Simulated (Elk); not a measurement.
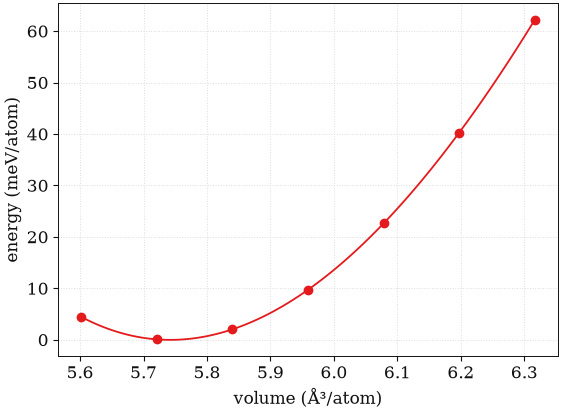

The picture above shows the energy against volume for BN, space group F-43m (No. 216).

Cell as given: a = 2.564 Å, b = 2.564 Å, c = 2.564 Å, α = 60.00°, β = 60.00°, γ = 60.00°; 2 atoms.

How it was computed, with Elk 11.2.3 (patched build): all-electron LAPW DFT, no spin polarisation; energies at scaled volumes of the given cell, shape and fractions fixed, counted from the fit's minimum, third-order Birch-Murnaghan fit. Level: LDA.

- k mesh: 13×13×13
- occupations: Fermi–Dirac
- smearing width: 0.05 eV
- potentials: APW+lo converged
- program settings: rgkmax 10

This calculation gives: equilibrium volume 5.74 Å³/atom and bulk modulus 403 GPa.

Now the level changes from LDA to PBE. What happens?

The equilibrium volume rises from 5.74 to 5.96 Å³/atom (+3.8 %) and the bulk modulus falls from 403 to 372 GPa (−7.7 %). As usual, the local density approximation binds more tightly than this gradient-corrected functional.

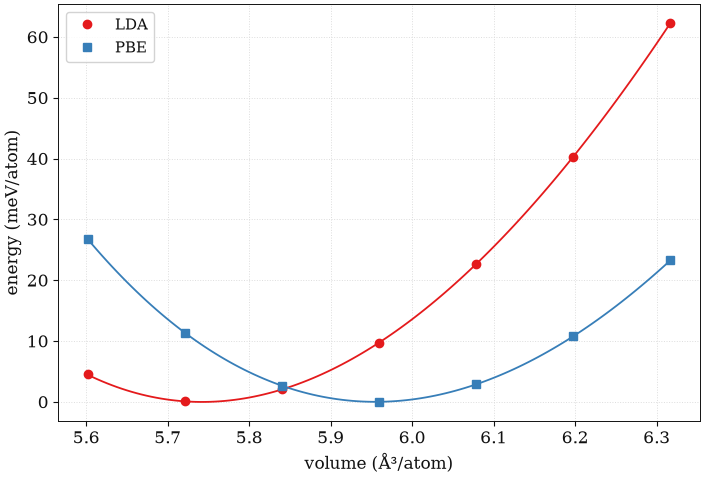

The two results together.

V0 and the bulk modulus come from third-order Birch–Murnaghan fits.

Wall times with 2 atoms in the input: LDA equation of state, 24 min on 4 threads of Arm Neoverse V2; PBE single point, 28 min on 4 threads of Arm Neoverse V1. Launch command: `OMP_NUM_THREADS=4 elk`. The times give a sense of scale, and aren't a controlled comparison. The hosts were shared with other jobs, which can slow a run.
